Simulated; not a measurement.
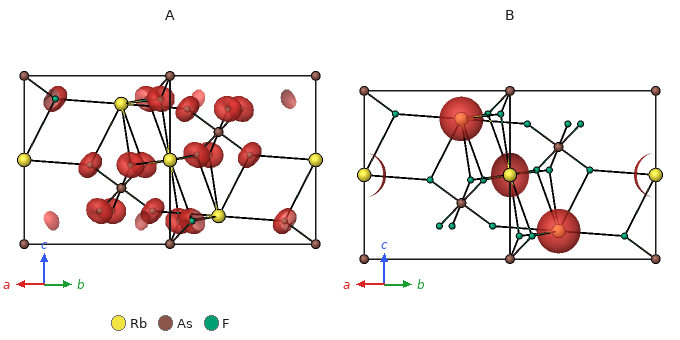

RbAsF₆: densities of the states in two energy windows, as isosurfaces (each at a level of its own) in the conventional cell.

Space group R-3. The cell comes from a database of computed structures, not from a measurement.

Theory: DFT r2SCAN, scalar-relativistic, plane waves, PAW.

Core electrons are frozen (PAW), so the fields are smoothed inside the atomic spheres.

### Match the panels to the energy ranges (zero at the valence-band maximum): −5.99 to −5.59 eV and −0.6 to 0.0 eV.

Panel A: −0.6 to 0.0 eV, the top of the valence band, mainly F 2p (over 95 %).
Panel B: −5.99 to −5.59 eV, a separate group of bands, mainly Rb 4p (90 %).
The characters are Löwdin shares on a minimal set of atomic orbitals.

Of two timed runs behind this (inputs of 8 atoms), the shorter took 20 s of wall time and the longer 68 s, on 2 threads of Arm Neoverse N1. The hosts were shared, so the times are rough. The program was a development build.
